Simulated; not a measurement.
# Run report: HgPt (charge −0.5), molecular dynamics

- system: HgPt (P4/mmm, 2 atoms in the cell, total charge −0.5)
- method: DFT LDA, scalar-relativistic, plane waves, PAW, no spin polarisation

The structure derives from an entry of the Crystallography Open Database. It belongs to a series of runs on one base structure; here: input drawn at random. Figures and captions count atoms from 1; the log counts them from 0 in places.

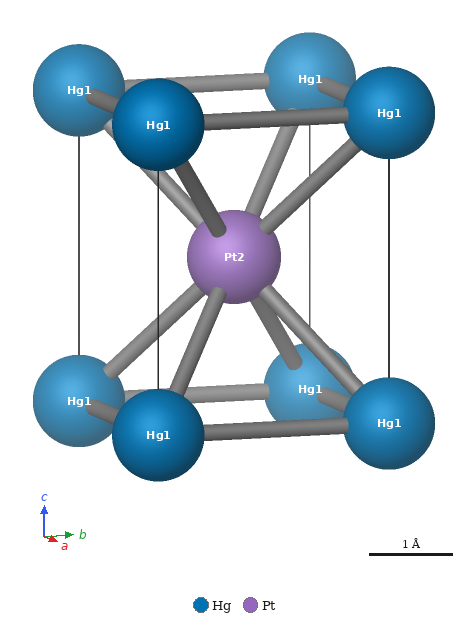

**Figure 1.** The input geometry (ball-and-stick view of the cell of the calculation, seen slightly off an axis; atoms are numbered from 1 in the order of the input). An atom can appear more than once, as a periodic image. Near neighbours in the periodic cell (some may lie outside the picture): Hg has 4 Hg at 2.97 Å and 8 Pt at 2.84 Å; Pt has 8 Hg at 2.84 Å and 4 Pt at 2.97 Å.

### The input
```yaml
crystal:
  lattice:
    - [2.971, 0.0, 0.0]
    - [0.0, 2.971, 0.0]
    - [0.0, 0.0, 3.825]
  atoms:
    - { symbol: Hg, position: [0.0, 0.0, 0.0] }
    - { symbol: Pt, position: [0.5, 0.5, 0.5] }
total_charge: -0.5
basis:
  ecutwfc: 420
kpoints:
  mp_grid: { grid: [2, 2, 1] }
hamiltonian:
  xc: lda
scf:
  occupations: { method: gaussian, width: 0.1 }
  n_extra_bands: 2
  self_checks: high
output:
  forces: true
  stress: true
  eigenvalues: true
md:
  timestep: 0.5
  n_steps: 6
  ensemble: nvt_nose_hoover
  temperature: 1200
  initial_velocities: maxwell_boltzmann
  seed: 11
```

Machine: 1 thread of Intel Xeon @ 2.50GHz (Skylake/Cascade Lake), 192 GiB of memory available, shared host.

Launched with:
```bash
dft run input.yaml --threads 1 --pin off --max-ram 1331MiB --backend cpu --events-out ev --progress --plain --runs-dir out
```

### Log
```
Warning: md: disabling space-group detection — thermal motion breaks the input geometry's symmetry, so no spatial operation reduces the k-mesh or symmetrises the density; time reversal is kept, so that k and −k are solved as one point where they differ and the mesh holds both, and exact exchange and, on two spinor components, a DFT+U term hold to it where the run has them: on two components no moment then forms, and a state that bears one, which a typed moment (crystal.atoms[].spin; refused beside efield: under a hybrid functional) reaches, can lie lower, under hf by electronvolts; crystal.symmetry.detect: false (a key that needs symmetry detection or time reversal refuses this as the deck is read) with time_reversal: false beside it drops time reversal too
Warning: output.stress: scf.convergence.dr2_threshold = 1e-7 eV (the SCF's general default) is looser than the 2e-10 eV advised for a printed stress (1e-10 eV for each atom of the cell: 2). What an SCF threshold leaves in a stress goes as its square root, and in the free energy as the threshold itself, and one threshold admits the most on a small cell: of the crystals measured, under no hybrid functional and no lock of the moments, on runs that ended without the residual-converged pass, on stresses that held no estimate of that error, the worst erred by over 100 MPa in a component at 1e-7 eV an atom and by under 5 at 1e-10. Set scf.convergence.dr2_threshold to 2e-10 eV or tighter. The threshold is an SCF's pass mark: one that does not reach it within its budget of iterations ends unconverged, or closes short of it on a stop that the run arms, and scf.convergence.dr2_threshold's page says what that costs each kind of run
scf.n_extra_bands = 2 over 20 filled bands (N_el = 38.5): the run solves 22 bands
Engine: dft, x86_64-unknown-linux-gnu
Pseudopotentials: kind: paw
Pseudopotential: Hg, paw, valence charge 20, recommended cutoff 420 eV (normal), Hg.paw
Pseudopotential: Pt, paw, valence charge 18, recommended cutoff 420 eV (normal), Pt.paw
Functional definition: SPW92
  exchange = slater_x
  correlation = pw_c
Crystal: 2 atoms, lattice volume = 33.763 Å³
Basis set: ecut = 420 eV, 633 PW (Γ)
Bands: 22, of which v1, the nominal top of the filled ones, is band 19 counted from 1 (18 counted from 0)
Symmetry: 1 space group operations
k-points: 4
Non-local potential: Hg, projectors of the file, l = 0: 3, l = 1: 2, l = 2: 2, l = 3: 1
Non-local potential: Pt, projectors of the file, l = 0: 3, l = 1: 2, l = 2: 2, l = 3: 1
PAW form: soft (Blöchl's): semilocal exchange-correlation on the pseudo side does not see the compensation charge
PAW frozen core: Hg, regenerated for the run's functional, and the local potential with it (the file was generated under x = pbe(κ = 0.804, μ = 0.2195149727645171), c = pbe(β = 0.06672455060314922))
PAW frozen core: Pt, regenerated for the run's functional, and the local potential with it (the file was generated under x = pbe(κ = 0.804, μ = 0.2195149727645171), c = pbe(β = 0.06672455060314922))
PAW one-centre angular grid: Hg, 590 points (default); XC on 64 Gauss nodes
PAW one-centre angular grid: Pt, 590 points (default); XC on 64 Gauss nodes
Initial density: superposition of atomic densities (neutral atoms scaled as one to the charged cell's electrons: chi_scale 0, normalization atom), corrected by the library's trained network
Initial wavefunctions: pseudopotential atomic-orbital guess
Functional: x = slater, c = lda
SCF iter   1: F=—  HF=-25756.402202 eV  |F-HF|=—  |Δ(HF+E_count)|=         —  Δρ=7.23e-2  dr2=1.49e0  ethr=1.77e-3  ⟨swp⟩=4.2  Hψ=313  notcnv=0
preconditioner: auto → none  [insulator: Δε(μ)=0.611 eV  Ē_g=10.482 eV  σ=0.100 eV  W_gap=1.00  n_scr=14 (ndim 8)  ℏωp=30.3 eV  f_vac=0.000  D(μ)=0.00/eV (n_scr^D=0)  ε∞_Penn≈9.4]
SCF iter   2: F=—  HF=-25755.893824 eV  |F-HF|=—  |Δ(HF+E_count)|=   5.08e-1  Δρ=2.41e-2  dr2=1.55e-1  ethr=1.77e-3  ⟨swp⟩=2.0  Hψ=188  notcnv=0
SCF iter   3: F=—  HF=-25755.855124 eV  |F-HF|=—  |Δ(HF+E_count)|=   3.87e-2  Δρ=1.20e-2  dr2=1.73e-2  ethr=4.02e-4  ⟨swp⟩=2.0  Hψ=148  notcnv=0
SCF iter   4: F=—  HF=-25755.852380 eV  |F-HF|=—  |Δ(HF+E_count)|=   2.74e-3  Δρ=5.35e-3  dr2=2.35e-3  ethr=4.50e-5  ⟨swp⟩=2.0  Hψ=119  notcnv=0
SCF iter   5: F=—  HF=-25755.852389 eV  |F-HF|=—  |Δ(HF+E_count)|=   8.71e-6  Δρ=1.49e-3  dr2=1.75e-4  ethr=6.10e-6  ⟨swp⟩=2.5  Hψ=153  notcnv=0
SCF iter   6: F=—  HF=-25755.852417 eV  |F-HF|=—  |Δ(HF+E_count)|=   2.86e-5  Δρ=1.85e-4  dr2=3.20e-6  ethr=4.55e-7  ⟨swp⟩=2.2  Hψ=145  notcnv=0
SCF iter   7: F=—  HF=-25755.852398 eV  |F-HF|=—  |Δ(HF+E_count)|=   1.95e-5  Δρ=1.33e-5  dr2=3.40e-8  ethr=2.60e-10  ⟨swp⟩=3.5  Hψ=431  notcnv=0
SCF iter   8: F=-25755.852398 eV  HF=-25755.852398 eV  |F-HF|=6.96e-9  |Δ(HF+E_count)|=   1.02e-8  Δρ=3.05e-6  dr2=7.94e-9  ethr=8.84e-11  ⟨swp⟩=2.0  Hψ=326  notcnv=0
SCF 1 converged in 8 iterations: F = -25755.852398 eV  dr2 = 7.94e-9
  greatest PAW one-centre occupation: 1.000 electrons in one spin orbital (limit 2), on the Hg atom at site 0 (counted from 0), in its partial waves of l = 0
md step     0: t =     0.00 fs  T =  1200.0 K  F+E_penalty+E_count = -25755.85239788 eV  E_kin = 0.155112 eV  conserved = -25755.69728588 eV  P_inst = 13.1152 GPa  (8 SCF iters)
Initial density: handed on by an earlier stage of this run
Initial wavefunctions: those handed on with the density
iter 1 solved again at ethr=3.52e-8 eV; its pass at ethr=3.10e-3 eV (dr2=1.35e-5 eV) is discarded
SCF iter   1: F=—  HF=-25755.852379 eV  |F-HF|=—  |Δ(HF+E_count)|=         —  Δρ=2.90e-4  dr2=1.34e-5  ethr=3.52e-8  ⟨swp⟩=2.2  Hψ=370  notcnv=0
preconditioner: auto → none  [insulator: Δε(μ)=0.754 eV  Ē_g=10.626 eV  σ=0.100 eV  W_gap=1.00  n_scr=14 (ndim 8)  ℏωp=30.3 eV  f_vac=0.000  D(μ)=0.00/eV (n_scr^D=0)  ε∞_Penn≈9.1]
SCF iter   2: F=—  HF=-25755.852375 eV  |F-HF|=—  |Δ(HF+E_count)|=   4.04e-6  Δρ=1.31e-4  dr2=1.62e-6  ethr=3.49e-8  ⟨swp⟩=2.0  Hψ=133  notcnv=0
SCF iter   3: F=—  HF=-25755.852375 eV  |F-HF|=—  |Δ(HF+E_count)|=   3.03e-7  Δρ=6.86e-5  dr2=2.82e-7  ethr=4.20e-9  ⟨swp⟩=2.0  Hψ=131  notcnv=0
SCF iter   4: F=-25755.852375 eV  HF=-25755.852375 eV  |F-HF|=4.56e-8  |Δ(HF+E_count)|=   1.51e-8  Δρ=2.86e-5  dr2=8.48e-8  ethr=2.60e-10  ⟨swp⟩=4.0  Hψ=300  notcnv=0
SCF 2 converged in 4 iterations: F = -25755.852375 eV  dr2 = 8.48e-8
md step     1: t =     0.50 fs  T =  1199.8 K  F+E_penalty+E_count = -25755.85237474 eV  E_kin = 0.155089 eV  conserved = -25755.69728579 eV  P_inst = 13.1146 GPa  (4 SCF iters)
iter 1 solved again at ethr=3.90e-8 eV; its pass at ethr=3.10e-3 eV (dr2=1.50e-5 eV) is discarded
SCF iter   1: F=—  HF=-25755.852310 eV  |F-HF|=—  |Δ(HF+E_count)|=         —  Δρ=3.17e-4  dr2=1.49e-5  ethr=3.90e-8  ⟨swp⟩=2.2  Hψ=363  notcnv=0
SCF iter   2: F=—  HF=-25755.852306 eV  |F-HF|=—  |Δ(HF+E_count)|=   4.44e-6  Δρ=1.44e-4  dr2=1.79e-6  ethr=3.87e-8  ⟨swp⟩=2.0  Hψ=133  notcnv=0
SCF iter   3: F=—  HF=-25755.852305 eV  |F-HF|=—  |Δ(HF+E_count)|=   3.07e-7  Δρ=7.32e-5  dr2=3.26e-7  ethr=4.65e-9  ⟨swp⟩=2.0  Hψ=131  notcnv=0
SCF iter   4: F=-25755.852305 eV  HF=-25755.852305 eV  |F-HF|=5.34e-8  |Δ(HF+E_count)|=   1.64e-8  Δρ=3.05e-5  dr2=9.82e-8  ethr=2.60e-10  ⟨swp⟩=4.0  Hψ=301  notcnv=0
SCF 3 converged in 4 iterations: F = -25755.852305 eV  dr2 = 9.82e-8
md step     2: t =     1.00 fs  T =  1199.3 K  F+E_penalty+E_count = -25755.85230539 eV  E_kin = 0.155020 eV  conserved = -25755.69728565 eV  P_inst = 13.1156 GPa  (4 SCF iters)
iter 1 solved again at ethr=3.90e-8 eV; its pass at ethr=3.10e-3 eV (dr2=1.50e-5 eV) is discarded
SCF iter   1: F=—  HF=-25755.852195 eV  |F-HF|=—  |Δ(HF+E_count)|=         —  Δρ=3.19e-4  dr2=1.49e-5  ethr=3.90e-8  ⟨swp⟩=2.2  Hψ=373  notcnv=0
SCF iter   2: F=—  HF=-25755.852190 eV  |F-HF|=—  |Δ(HF+E_count)|=   4.46e-6  Δρ=1.45e-4  dr2=1.79e-6  ethr=3.88e-8  ⟨swp⟩=2.0  Hψ=133  notcnv=0
SCF iter   3: F=—  HF=-25755.852190 eV  |F-HF|=—  |Δ(HF+E_count)|=   3.05e-7  Δρ=7.34e-5  dr2=3.28e-7  ethr=4.65e-9  ⟨swp⟩=2.0  Hψ=131  notcnv=0
SCF iter   4: F=-25755.852190 eV  HF=-25755.852190 eV  |F-HF|=5.22e-8  |Δ(HF+E_count)|=   1.69e-8  Δρ=2.97e-5  dr2=9.50e-8  ethr=2.60e-10  ⟨swp⟩=4.8  Hψ=325  notcnv=0
SCF 4 converged in 4 iterations: F = -25755.852190 eV  dr2 = 9.50e-8
md step     3: t =     1.50 fs  T =  1198.4 K  F+E_penalty+E_count = -25755.85218985 eV  E_kin = 0.154904 eV  conserved = -25755.69728551 eV  P_inst = 13.1172 GPa  (4 SCF iters)
iter 1 solved again at ethr=3.87e-8 eV; its pass at ethr=3.10e-3 eV (dr2=1.49e-5 eV) is discarded
SCF iter   1: F=—  HF=-25755.852033 eV  |F-HF|=—  |Δ(HF+E_count)|=         —  Δρ=3.18e-4  dr2=1.49e-5  ethr=3.87e-8  ⟨swp⟩=2.2  Hψ=373  notcnv=0
preconditioner: auto → none  [insulator: Δε(μ)=0.753 eV  Ē_g=10.626 eV  σ=0.100 eV  W_gap=1.00  n_scr=14 (ndim 8)  ℏωp=30.3 eV  f_vac=0.000  D(μ)=0.00/eV (n_scr^D=0)  ε∞_Penn≈9.1]
SCF iter   2: F=—  HF=-25755.852029 eV  |F-HF|=—  |Δ(HF+E_count)|=   4.43e-6  Δρ=1.44e-4  dr2=1.78e-6  ethr=3.86e-8  ⟨swp⟩=2.0  Hψ=133  notcnv=0
SCF iter   3: F=—  HF=-25755.852028 eV  |F-HF|=—  |Δ(HF+E_count)|=   3.03e-7  Δρ=7.32e-5  dr2=3.26e-7  ethr=4.62e-9  ⟨swp⟩=2.0  Hψ=131  notcnv=0
SCF iter   4: F=-25755.852028 eV  HF=-25755.852028 eV  |F-HF|=5.22e-8  |Δ(HF+E_count)|=   1.66e-8  Δρ=2.97e-5  dr2=9.51e-8  ethr=2.60e-10  ⟨swp⟩=4.0  Hψ=301  notcnv=0
SCF 5 converged in 4 iterations: F = -25755.852028 eV  dr2 = 9.51e-8
md step     4: t =     2.00 fs  T =  1197.1 K  F+E_penalty+E_count = -25755.85202817 eV  E_kin = 0.154743 eV  conserved = -25755.69728538 eV  P_inst = 13.1195 GPa  (4 SCF iters)
iter 1 solved again at ethr=3.87e-8 eV; its pass at ethr=3.10e-3 eV (dr2=1.49e-5 eV) is discarded
SCF iter   1: F=—  HF=-25755.851825 eV  |F-HF|=—  |Δ(HF+E_count)|=         —  Δρ=3.18e-4  dr2=1.48e-5  ethr=3.87e-8  ⟨swp⟩=2.2  Hψ=373  notcnv=0
SCF iter   2: F=—  HF=-25755.851821 eV  |F-HF|=—  |Δ(HF+E_count)|=   4.43e-6  Δρ=1.44e-4  dr2=1.78e-6  ethr=3.85e-8  ⟨swp⟩=2.0  Hψ=133  notcnv=0
SCF iter   3: F=—  HF=-25755.851820 eV  |F-HF|=—  |Δ(HF+E_count)|=   3.03e-7  Δρ=7.31e-5  dr2=3.25e-7  ethr=4.62e-9  ⟨swp⟩=2.0  Hψ=131  notcnv=0
SCF iter   4: F=-25755.851820 eV  HF=-25755.851820 eV  |F-HF|=5.22e-8  |Δ(HF+E_count)|=   1.66e-8  Δρ=2.97e-5  dr2=9.50e-8  ethr=2.60e-10  ⟨swp⟩=4.0  Hψ=303  notcnv=0
SCF 6 converged in 4 iterations: F = -25755.851820 eV  dr2 = 9.50e-8
md step     5: t =     2.50 fs  T =  1195.5 K  F+E_penalty+E_count = -25755.85182040 eV  E_kin = 0.154535 eV  conserved = -25755.69728524 eV  P_inst = 13.1226 GPa  (4 SCF iters)
iter 1 solved again at ethr=3.86e-8 eV; its pass at ethr=3.10e-3 eV (dr2=1.49e-5 eV) is discarded
SCF iter   1: F=—  HF=-25755.851571 eV  |F-HF|=—  |Δ(HF+E_count)|=         —  Δρ=3.17e-4  dr2=1.48e-5  ethr=3.86e-8  ⟨swp⟩=2.2  Hψ=373  notcnv=0
preconditioner: auto → none  [insulator: Δε(μ)=0.752 eV  Ē_g=10.625 eV  σ=0.100 eV  W_gap=1.00  n_scr=14 (ndim 8)  ℏωp=30.3 eV  f_vac=0.000  D(μ)=0.00/eV (n_scr^D=0)  ε∞_Penn≈9.1]
SCF iter   2: F=—  HF=-25755.851567 eV  |F-HF|=—  |Δ(HF+E_count)|=   4.42e-6  Δρ=1.44e-4  dr2=1.78e-6  ethr=3.85e-8  ⟨swp⟩=2.0  Hψ=133  notcnv=0
SCF iter   3: F=—  HF=-25755.851567 eV  |F-HF|=—  |Δ(HF+E_count)|=   3.02e-7  Δρ=7.31e-5  dr2=3.25e-7  ethr=4.61e-9  ⟨swp⟩=2.0  Hψ=131  notcnv=0
SCF iter   4: F=-25755.851567 eV  HF=-25755.851567 eV  |F-HF|=5.21e-8  |Δ(HF+E_count)|=   1.66e-8  Δρ=2.97e-5  dr2=9.48e-8  ethr=2.60e-10  ⟨swp⟩=4.0  Hψ=301  notcnv=0
SCF 7 converged in 4 iterations: F = -25755.851567 eV  dr2 = 9.48e-8
md step     6: t =     3.00 fs  T =  1193.6 K  F+E_penalty+E_count = -25755.85156664 eV  E_kin = 0.154282 eV  conserved = -25755.69728510 eV  P_inst = 13.1263 GPa  (4 SCF iters)
```

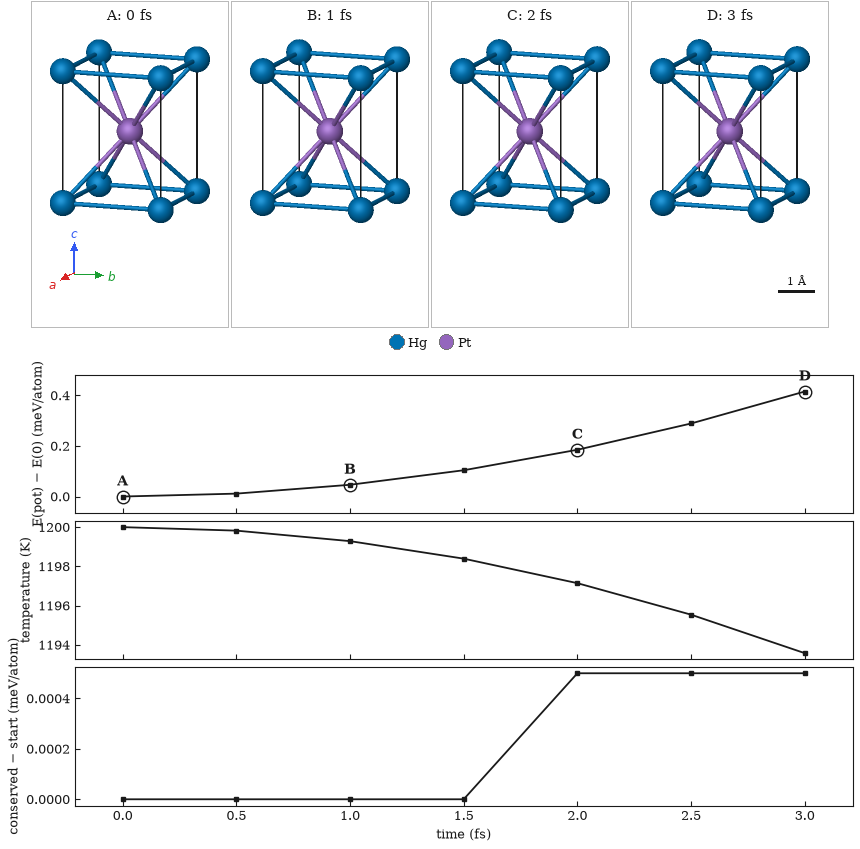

**Figure 2.** Frames of the molecular dynamics (ball-and-stick, simulation cell, seen slightly off an axis) above the curves, on which the letters mark them. The trajectory kept here has 7 frames over 3 fs. The temperature starts at 1200 K, ranges from 1194 to 1200 K and averages 1196 K over the second half. The potential energy ends 0.4 meV/atom above its first value. The conserved quantity stays within 0.0005 meV/atom. With the common drift removed, the root-mean-square displacement is 0.01 Å.

```
SCF converged after 4 iterations
Free energy (F): -25755.851567 eV
Harris-Foulkes:  -25755.851567 eV  (|F-HF|=5.21e-8)
Internal energy: -25755.851567 eV  (E = F + TS)
E sigma→0 (E₀):  -25755.851567 eV
Entropy (-TS):   -0.000000 eV (-0.000 meV/atom)
Fermi energy:    21.095594 eV
--- Per-component energies (eV) ---
  E_band       = -420.148687
  E_kinetic    = 1258.871866
  E_local      = -3597.555581  (includes V_loc(G=0)·N_el)
  E_nonlocal   = 292.052315
  E_hartree    = 1472.574847
  E_xc         = -486.538159
  E_vxc        = -574.136703  (∫ρ·V_xc dr)
  E_paw        = -18835.491005  (= ΣΔE_a)
  E_vpaw       = -744.531335  (= ΣTr[D̂ρ^β])
  E_aug_tail   = 0.001053  (compensation charges beyond the density's cutoff)
  E_ewald      = -5860.806865
  E_core_change = 1.039962  (= ΣΔE_core)
  E_smearing   = -0.000000  (= −TS)
  E_closure    = -0.000000  (closes the sum)
  E_deformation_potential = -13.041218  (in the stress; not in F)
  Σ components = -25755.851567   (vs F -25755.851567, Δ=0.00e0)
--- Forces (eV/Å), atoms counted from 1 ---
  atom   1  Hg    -0.03467753    -0.07289554    -0.06066876
  atom   2  Pt     0.03463345     0.07280319     0.06071186
  max |Σ_I F_I| component: 9.23e-5 eV/Å
--- Stress (GPa, compression-positive) ---
       43.370903       0.005142       0.009255
        0.005142      43.367237       0.019444
        0.009256       0.019445     -50.287822
  P = ⅓ Tr σ = 12.1501 GPa (121.501 kbar)
--- Band table (eV) ---
  k-point 0: bands = ["-93.7265", "-77.1434", "-42.2012", "-41.9654", "-41.9654", "-31.2966", "-31.2965", "-31.2164", "10.2093", "12.4841", "12.6567", "14.2408", "14.2413", "15.1295", "16.7679", "17.8462", "19.8205", "19.8212", "19.8246", "22.4025", "27.6482", "29.1582"]
  k-point 1: bands = ["-93.7249", "-77.1394", "-42.1960", "-42.0219", "-41.9610", "-31.4183", "-31.2876", "-31.2076", "13.0304", "13.4994", "13.5294", "14.4406", "14.7225", "14.7829", "16.8371", "16.8705", "17.7642", "18.2376", "19.1786", "21.4723", "29.5055", "30.7189"]
  k-point 2: bands = ["-93.7249", "-77.1394", "-42.1960", "-42.0219", "-41.9610", "-31.4183", "-31.2875", "-31.2076", "13.0306", "13.4992", "13.5296", "14.4403", "14.7224", "14.7827", "16.8375", "16.8707", "17.7641", "18.2380", "19.1787", "21.4721", "29.5064", "30.7181"]
  k-point 3: bands = ["-93.7234", "-77.1354", "-42.1913", "-42.0174", "-42.0174", "-31.4053", "-31.4052", "-31.1965", "12.3262", "12.7794", "12.8500", "12.8501", "16.0206", "17.2362", "19.5088", "19.5273", "19.5276", "20.6260", "20.7183", "20.7197", "25.0702", "26.0688"]
--- MD trajectory: 6 steps, t = 0.0 → 3.0 fs ---
  final state: T = 1193.6 K   F+E_penalty+E_count = -25755.85156664 eV   E_kin = 0.154282 eV
  conserved energy: peak-to-peak 7.752e-7 eV (3.876e-7 eV/atom) over 3.0 fs
```

### Trajectory as extended XYZ (Å, eV, eV/Å), 7 frames, from step=0 to step=6
```
2
Lattice="2.9710 0.0000 0.0000 0.0000 2.9710 0.0000 0.0000 0.0000 3.8250" Properties=species:S:1:pos:R:3:forces:R:3 step=0 time_fs=0.0 energy=-25755.85240 temperature=1200.0 pressure_GPa=13.12
Hg    0.0000    0.0000    0.0000    0.0000   0.0000   0.0000
Pt    1.4855    1.4855    1.9125    0.0000   0.0000   0.0000
2
Lattice="2.9710 0.0000 0.0000 0.0000 2.9710 0.0000 0.0000 0.0000 3.8250" Properties=species:S:1:pos:R:3:forces:R:3 step=1 time_fs=0.5 energy=-25755.85237 temperature=1199.8 pressure_GPa=13.11
Hg    0.0005    0.0010    0.0008   -0.0058  -0.0122  -0.0101
Pt    1.4850    1.4845    1.9117    0.0057   0.0121   0.0101
2
Lattice="2.9710 0.0000 0.0000 0.0000 2.9710 0.0000 0.0000 0.0000 3.8250" Properties=species:S:1:pos:R:3:forces:R:3 step=2 time_fs=1.0 energy=-25755.85231 temperature=1199.3 pressure_GPa=13.12
Hg    0.0010    0.0020    0.0015   -0.0116  -0.0243  -0.0202
Pt    1.4845    1.4834    1.9109    0.0115   0.0242   0.0202
2
Lattice="2.9710 0.0000 0.0000 0.0000 2.9710 0.0000 0.0000 0.0000 3.8250" Properties=species:S:1:pos:R:3:forces:R:3 step=3 time_fs=1.5 energy=-25755.85219 temperature=1198.4 pressure_GPa=13.12
Hg    0.0014    0.0030    0.0023   -0.0173  -0.0365  -0.0303
Pt    1.4840    1.4824    1.9102    0.0173   0.0364   0.0303
2
Lattice="2.9710 0.0000 0.0000 0.0000 2.9710 0.0000 0.0000 0.0000 3.8250" Properties=species:S:1:pos:R:3:forces:R:3 step=4 time_fs=2.0 energy=-25755.85203 temperature=1197.1 pressure_GPa=13.12
Hg    0.0019    0.0041    0.0030   -0.0231  -0.0486  -0.0404
Pt    1.4835    1.4813    1.9094    0.0231   0.0485   0.0405
2
Lattice="2.9710 0.0000 0.0000 0.0000 2.9710 0.0000 0.0000 0.0000 3.8250" Properties=species:S:1:pos:R:3:forces:R:3 step=5 time_fs=2.5 energy=-25755.85182 temperature=1195.5 pressure_GPa=13.12
Hg    0.0024    0.0051    0.0038   -0.0289  -0.0608  -0.0505
Pt    1.4830    1.4803    1.9086    0.0289   0.0607   0.0506
2
Lattice="2.9710 0.0000 0.0000 0.0000 2.9710 0.0000 0.0000 0.0000 3.8250" Properties=species:S:1:pos:R:3:forces:R:3 step=6 time_fs=3.0 energy=-25755.85157 temperature=1193.6 pressure_GPa=13.13
Hg    0.0029    0.0061    0.0046   -0.0347  -0.0729  -0.0607
Pt    1.4825    1.4792    1.9078    0.0346   0.0728   0.0607
```

### Summary

```tsv
quantity	value
outcome	finished
mean temperature over the second half	1196 K
trajectory	6 steps, 3 fs
ensemble	nvt_nose_hoover
temperature in the input	1200 K
time step	0.5 fs
space group of the start (tolerance 0.01 Å)	P4/mmm (123)
electrons treated	38.500
potential energy (free energy of the electrons) (last step)	−25755.8516 eV
Fermi energy (last step)	21.096 eV
gap on the k-point mesh (last step)	none (metallic)
pressure (without the kinetic term) (last step)	12.15 GPa
largest force (length of the vector) (last step)	0.101 eV/Å
wall time	4.3 s
peak memory	0.31 GiB
```

### Remarks

The k-point mesh is coarse (a preliminary or cheap run), so energies and forces are approximate. The program warns: the SCF threshold is looser than advised for the printed stress. The cell is charged and computed with a neutralising background, so its energy and pressure depend on the cell and aren't those of a real crystal. Spin–orbit coupling is left out, which matters for Hg and Pt. So short a trajectory is not equilibrated.
